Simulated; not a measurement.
# Band-structure calculation, with input and output: BiClO

System: BiClO (P4/nmm, 6 atoms in the cell).
Method: DFT PBEsol, scalar-relativistic, plane waves, PAW, no spin polarisation.

The structure derives from an entry of the Crystallography Open Database. Figures and captions count atoms from 1; the log counts them from 0 in places.

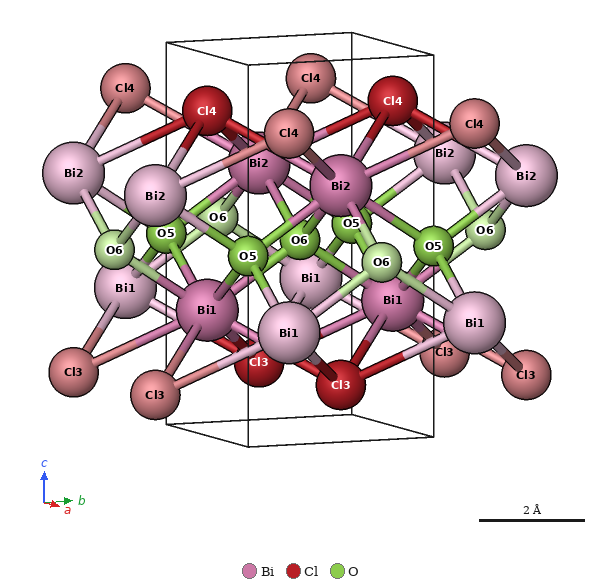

The structure (ball-and-stick view of the cell of the calculation, seen slightly off an axis; neighbours outside the cell are drawn fainter; atoms are numbered from 1 in the order of the input).

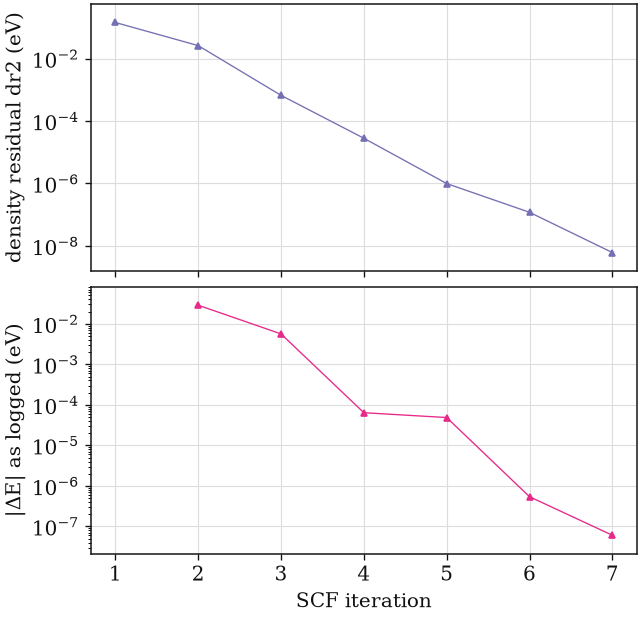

Convergence of the self-consistent field: density residual dr2 and size of the energy change against the SCF iteration. The residual falls at every step.

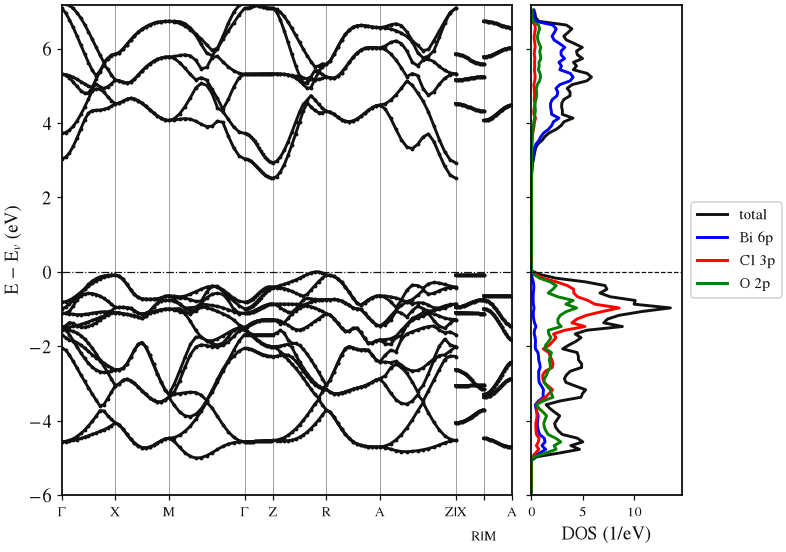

Band structure along Γ–X–M–Γ–Z–R–A–Z|X–R|M–A and density of states (projected on Löwdin-orthogonalised atomic shells), with energies from the valence-band top. There is a gap of 2.52 eV on this path, indirect, from between Z and R to Z.

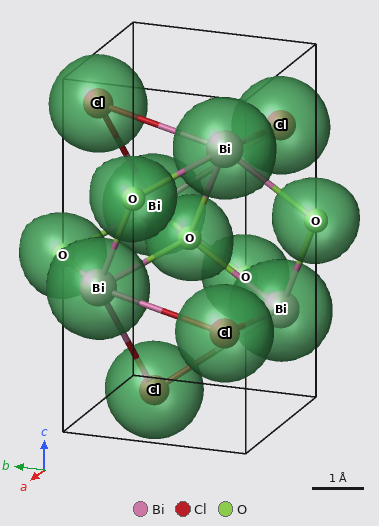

Isosurface of the valence charge density (pseudo) at 0.6 e/Å³ (green), seen at an oblique angle. Sticks mark near contacts. The outline is the cell set on symmetry axes. At this value the density breaks into separate islands; it holds about 70 % of the electrons treated as valence (semicore included). It is pinched off along the Bi–O (2.31 Å) and Bi–Cl (3.04 Å) contacts. On the grid the lowest density along these lines, outside the cores, is 0.48 e/Å³ (Bi–O, 2.31 Å) and 0.18 e/Å³ (Bi–Cl, 3.04 Å). The plotted fields are those of the smooth pseudo-waves, so they aren't physical inside the PAW spheres.

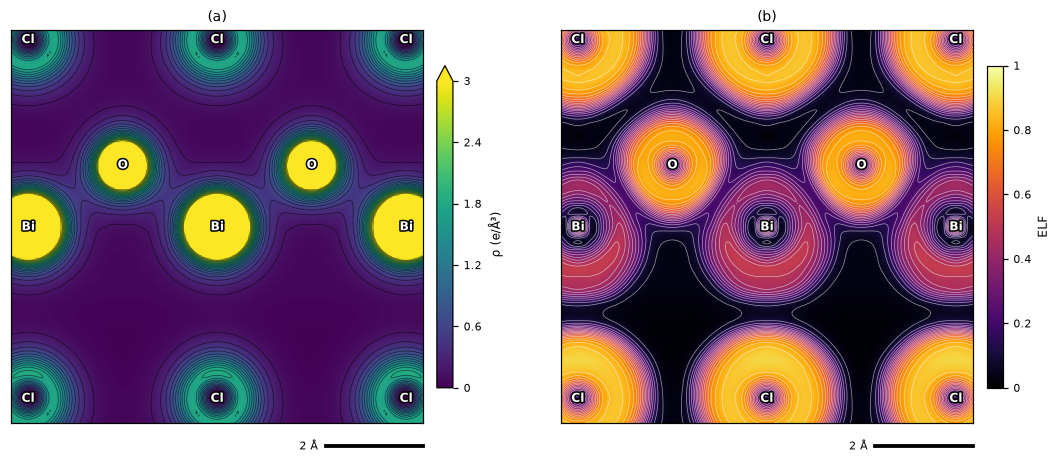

(a) valence charge density (pseudo); (b) electron localisation function on the (010) plane of the conventional cell. Atoms in the plane: Bi, Cl and O. Bi–O (2.31 Å): ρ at the midpoint is about 0.49 e/Å³; the ELF peaks at about 0.85 in the valence shell of O, 0.6 Å from its nucleus, and drops to about 0.20 between the two atoms. Away from the nuclei the density in this plane falls to 0.02 e/Å³ at its lowest. The strong features right at Bi lie inside the PAW spheres (semicore, d or f shells) and say nothing about bonding.

These pictures come from the run below.

## Input file
```yaml
crystal:
  lattice:
    - [3.8792605955, 0.0, 0.0]
    - [0.0, 3.8792605955, 0.0]
    - [0.0, 0.0, 7.3639176875]
  atoms:
    - { symbol: Bi, position: [0.5, 0.0, 0.3286935157] }
    - { symbol: Bi, position: [0.0, 0.5, 0.6713064843] }
    - { symbol: Cl, position: [0.0, 0.5, 0.1495137735] }
    - { symbol: Cl, position: [0.5, 0.0, 0.8504862265] }
    - { symbol: O, position: [0.0, 0.0, 0.5] }
    - { symbol: O, position: [0.5, 0.5, 0.5] }
basis:
  ecutwfc: 420
kpoints:
  mp_grid: { grid: [6, 6, 4] }
  band_path:
    path:
      - [[0.0, 0.0, 0.0], [0.0, 0.5, 0.0], [0.5, 0.5, 0.0], [0.0, 0.0, 0.0], [0.0, 0.0, 0.5], [0.0, 0.5, 0.5], [0.5, 0.5, 0.5], [0.0, 0.0, 0.5]]
      - [[0.0, 0.5, 0.0], [0.0, 0.5, 0.5]]
      - [[0.5, 0.5, 0.0], [0.5, 0.5, 0.5]]
    npoints: 14
hamiltonian:
  xc: pbesol
scf:
  occupations: { method: gaussian, width: 0.02 }
  n_extra_bands: 15
output:
  forces: true
  stress: true
  eigenvalues: true
  populations: true
  dos: { projected: true, de: 0.02, nscf_kmesh: { grid: [9, 9, 6] } }
  bader: true
  write_density: true
  write_potential: true
  elf: true
  volumetric_format: npy
```

Command:
```bash
dft run input.yaml --threads 2 --pin off --max-ram 5120MiB --backend cpu --events-out ev --progress --plain --runs-dir out
```

## Output
```
scf.n_extra_bands = 15 over 28 filled bands (N_el = 56.0): the run solves 43 bands
Engine: dft, aarch64-unknown-linux-gnu
Pseudopotentials: kind: paw
Pseudopotential: Bi, paw, valence charge 15, recommended cutoff 420 eV (normal), Bi.paw
Pseudopotential: Cl, paw, valence charge 7, recommended cutoff 420 eV (normal), Cl.paw
Pseudopotential: O, paw, valence charge 6, recommended cutoff 420 eV (normal), O.paw
Functional definition: PBEsol
  exchange = pbesol_x
  correlation = pbesol_c
Crystal: 6 atoms, lattice volume = 110.817 Å³
Basis set: ecut = 420 eV, 2169 PW (Γ), exchange–correlation on 54×54×100 points (8 copies of the dense FFT grid, shifted against one another)
Bands: 43, of which v1, the nominal top of the filled ones, is band 28 counted from 1 (27 counted from 0)
Symmetry: 16 space group operations
Space group: P4/nmm (ITA 129), of the structure as read, at distance tolerance 4.8e-5 Å
k-points: 30 of 144
Non-local potential: Bi, projectors of the file, l = 0: 2, l = 1: 2, l = 2: 2, l = 3: 2
Non-local potential: Cl, projectors of the file, l = 0: 2, l = 1: 2, l = 2: 2
Non-local potential: O, projectors of the file, l = 0: 2, l = 1: 2, l = 2: 1
PAW form: soft (Blöchl's): semilocal exchange-correlation on the pseudo side does not see the compensation charge
PAW frozen core: Bi, regenerated for the run's functional, and the local potential with it (the file was generated under x = pbe(κ = 0.804, μ = 0.2195149727645171), c = pbe(β = 0.06672455060314922))
PAW frozen core: Cl, regenerated for the run's functional, and the local potential with it (the file was generated under x = pbe(κ = 0.804, μ = 0.2195149727645171), c = pbe(β = 0.06672455060314922))
PAW frozen core: O, regenerated for the run's functional, and the local potential with it (the file was generated under x = pbe(κ = 0.804, μ = 0.2195149727645171), c = pbe(β = 0.06672455060314922))
PAW one-centre angular grid: Bi, 590 points (default); XC on 64 Gauss nodes
PAW one-centre angular grid: Cl, 110 points (default); XC on 64 Gauss nodes
PAW one-centre angular grid: O, 110 points (default); XC on 64 Gauss nodes
Initial density: superposition of atomic densities (neutral atoms: chi_scale 0, normalization atom), corrected by the library's trained network
Initial wavefunctions: pseudopotential atomic-orbital guess
Functional: x = pbesol(κ = 0.804, μ = 0.12345679012345678), c = pbesol(β = 0.046)
SCF iter   1: F=—  HF=-27730.077525 eV  |F-HF|=—  |Δ(HF+E_count)|=         —  Δρ=1.16e-2  dr2=1.43e-1  ethr=1.77e-3  ⟨swp⟩=6.7  Hψ=6172  notcnv=0  defer=98
preconditioner: auto → Resta (q_TF=auto, 2.435 Å⁻¹)  ε∞=2.7  [insulator: Δε(μ)=2.452 eV  Ē_g=20.399 eV  σ=0.020 eV  W_gap=1.00  n_scr=28 (ndim 8)  ℏωp=26.4 eV  f_vac=0.008  D(μ)=0.00/eV (n_scr^D=0)  ε∞_Penn≈2.7]
SCF iter   2: F=—  HF=-27730.048745 eV  |F-HF|=—  |Δ(HF+E_count)|=   2.88e-2  Δρ=4.53e-3  dr2=2.60e-2  ethr=2.55e-4  ⟨swp⟩=2.0  Hψ=1697  notcnv=0  defer=262
SCF iter   3: F=—  HF=-27730.043107 eV  |F-HF|=—  |Δ(HF+E_count)|=   5.64e-3  Δρ=7.43e-4  dr2=6.63e-4  ethr=4.65e-5  ⟨swp⟩=2.0  Hψ=1544  notcnv=0  defer=270
SCF iter   4: F=—  HF=-27730.043043 eV  |F-HF|=—  |Δ(HF+E_count)|=   6.41e-5  Δρ=1.36e-4  dr2=2.80e-5  ethr=1.18e-6  ⟨swp⟩=2.2  Hψ=1561  notcnv=0  defer=270
SCF iter   5: F=—  HF=-27730.042994 eV  |F-HF|=—  |Δ(HF+E_count)|=   4.87e-5  Δρ=3.70e-5  dr2=9.91e-7  ethr=5.00e-8  ⟨swp⟩=2.0  Hψ=1852  notcnv=0  defer=270
SCF iter   6: F=—  HF=-27730.042995 eV  |F-HF|=—  |Δ(HF+E_count)|=   5.42e-7  Δρ=8.74e-6  dr2=1.19e-7  ethr=1.79e-10  ⟨swp⟩=16.8  Hψ=11372  notcnv=0
SCF iter   7: F=-27730.042995 eV  HF=-27730.042995 eV  |F-HF|=3.13e-9  |Δ(HF+E_count)|=   6.07e-8  Δρ=2.06e-6  dr2=6.11e-9  ethr=1.79e-10  ⟨swp⟩=8.5  Hψ=7039  notcnv=0
SCF 1 converged in 7 iterations: F = -27730.042995 eV  dr2 = 6.11e-9
  greatest PAW one-centre occupation: 0.991 electrons in one spin orbital (limit 2), on the Bi atom at site 1 (counted from 0), in its partial waves of l = 2
NSCF: frozen V_eff on 129 k-points
NSCF: frozen V_eff on 60 k-points
SCF converged after 7 iterations
Free energy (F): -27730.042995 eV
Harris-Foulkes:  -27730.042995 eV  (|F-HF|=3.13e-9)
Internal energy: -27730.042995 eV  (E = F + TS)
E sigma→0 (E₀):  -27730.042995 eV
Fermi energy:    9.075811 eV
--- Per-component energies (eV) ---
  E_band       = -199.831662
  E_kinetic    = 1273.442629
  E_local      = -4741.563784  (includes V_loc(G=0)·N_el)
  E_nonlocal   = 1287.497568
  E_hartree    = 1671.342874
  E_xc         = -660.549377
  E_vxc        = -720.705731  (∫ρ·V_xc dr)
  E_paw        = -22606.842514  (= ΣΔE_a)
  E_vpaw       = -641.194201  (= ΣTr[D̂ρ^β])
  E_aug_tail   = 0.004226  (compensation charges beyond the density's cutoff)
  E_ewald      = -3953.781562
  E_core_change = 0.406944  (= ΣΔE_core)
  E_smearing   = -0.000000  (= −TS)
  E_closure    = 0.000000  (closes the sum)
  Σ components = -27730.042995   (vs F -27730.042995, Δ=0.00e0)
--- Forces (eV/Å), atoms counted from 1 ---
  atom   1  Bi    -0.00000000     0.00000000    -0.00394712
  atom   2  Bi     0.00000000     0.00000000     0.00394712
  atom   3  Cl    -0.00000000     0.00000000     0.00121914
  atom   4  Cl     0.00000000     0.00000000    -0.00121914
  atom   5  O      0.00000000     0.00000000    -0.00000000
  atom   6  O     -0.00000000     0.00000000     0.00000000
  max |Σ_I F_I| component: 5.64e-17 eV/Å
--- Stress (GPa, compression-positive) ---
        0.026812       0.000000      -0.000000
        0.000000       0.026812      -0.000000
       -0.000000      -0.000000       0.033382
  P = ⅓ Tr σ = 0.0290 GPa (0.290 kbar)
--- Band table (eV; the first three rows and the last of 30) ---
  k-point 0: bands = ["-14.0301", "-13.8191", "-13.8176", "-13.8176", "-13.8031", "-13.7679", "-13.7554", "-13.7439", "-13.7439", "-13.7279", "-10.5737", "-7.9029", "-5.9225", "-5.6327", "-1.4840", "1.0910", "3.2802", "3.2802", "5.7937", "6.1598", "6.2861", "6.2861", "6.3501", "6.3501", "6.7322", "6.7322", "6.8529", "7.0320", "10.8809", "11.5637", "13.1561", "13.1561", "14.9244", "15.0704", "15.0704", "16.8216", "17.1311", "18.0077", "19.7738", "19.7738", "20.1394", "21.4169", "21.6986"]
  k-point 1: bands = ["-14.0301", "-13.8191", "-13.8175", "-13.8175", "-13.8029", "-13.7680", "-13.7554", "-13.7440", "-13.7440", "-13.7279", "-10.5713", "-7.9029", "-6.0565", "-5.4939", "-1.4278", "0.9659", "3.2964", "3.2964", "5.6681", "5.9816", "5.9816", "6.1589", "6.5344", "6.5344", "6.8573", "6.8573", "7.0943", "7.2705", "10.6135", "11.1829", "13.1600", "13.1600", "14.9961", "14.9961", "15.0758", "16.5333", "17.6854", "18.7207", "19.8430", "19.8430", "20.2000", "20.8486", "21.1259"]
  k-point 2: bands = ["-14.0301", "-13.8191", "-13.8174", "-13.8174", "-13.8027", "-13.7681", "-13.7554", "-13.7442", "-13.7442", "-13.7279", "-10.5689", "-7.9029", "-6.1433", "-5.4023", "-1.3661", "0.8381", "3.3136", "3.3136", "5.5696", "5.8338", "5.8338", "6.1582", "6.5641", "6.5641", "6.9798", "6.9798", "7.4234", "7.4389", "10.3604", "10.7762", "13.1645", "13.1645", "14.9218", "14.9218", "15.3016", "16.1836", "18.5951", "19.3592", "19.9196", "19.9196", "20.2841", "20.5235", "20.9042"]
  k-point 29: bands = ["-14.0158", "-14.0158", "-13.7960", "-13.7960", "-13.7438", "-13.7438", "-13.7413", "-13.7413", "-13.7361", "-13.7361", "-8.7394", "-8.7394", "-5.2740", "-5.2740", "-1.9916", "-1.9916", "3.1423", "3.1423", "4.9730", "4.9730", "5.4252", "5.4252", "6.0189", "6.0189", "6.3901", "6.3901", "7.2017", "7.2017", "12.3251", "12.3251", "13.8619", "13.8619", "14.4075", "14.4075", "18.3169", "18.3169", "18.8299", "18.8299", "20.9482", "20.9482", "21.5234", "21.5234", "23.1609"]
--- Löwdin populations: 6 sites ---
  site symbol       q [e]
     0     Bi     13.6840
     1     Bi     13.6840
     2     Cl      7.4252
     3     Cl      7.4252
     4      O      6.7719
     5      O      6.7719
  spilling = 0.004244 (of n_electrons = 56.000000)
--- Bader charges: 6 sites ---
  site symbol  charge [e]  shift [e]
     0     Bi      1.8270     0.0014
     1     Bi      1.8270     0.0014
     2     Cl     -0.6602     0.0000
     3     Cl     -0.6602     0.0000
     4      O     -1.1668     0.0014
     5      O     -1.1668     0.0014
  estimated error of the sums over rays = 3.8e-4 e
```

## File bader_charges.tsv
```
# site	symbol	x_ang	y_ang	z_ang	partial_charge_e	electrons	volume_ang3	relative_density_drop	shared_charge_e	partial_wave_shift_e
# quadrature_error_electrons = 3.8e-4
0	Bi	1.9396	0.0000	2.4205	1.82698	81.17302	18.24	-	1.82698	0.00142
1	Bi	0.0000	1.9396	4.9434	1.82696	81.17304	18.24	-	1.82696	0.00142
2	Cl	0.0000	1.9396	1.1010	-0.66021	17.66021	25.60	-	-0.66021	0.00000
3	Cl	1.9396	0.0000	6.2629	-0.66021	17.66021	25.60	-	-0.66021	0.00000
4	O	0.0000	0.0000	3.6820	-1.16676	9.16676	11.56	-	-1.16676	0.00142
5	O	1.9396	1.9396	3.6820	-1.16676	9.16676	11.56	-	-1.16676	0.00142
```

## Summary

```tsv
quantity	value
outcome	converged
space group (tolerance 0.01 Å)	P4/nmm (129)
electrons treated	56
free energy	−27730.0430 eV
Fermi energy	9.076 eV
gap on the k-point mesh	2.57 eV
gap on the band path	2.52 eV
pressure	0.03 GPa
largest force (length of the vector)	0.004 eV/Å
hardware	2 threads of Arm Neoverse V1, 24 GiB of memory available, shared host
wall time	35 s (CPU time 69 s)
peak memory	0.58 GiB
```

## Remarks

Spin–orbit coupling is left out, which matters for Bi.
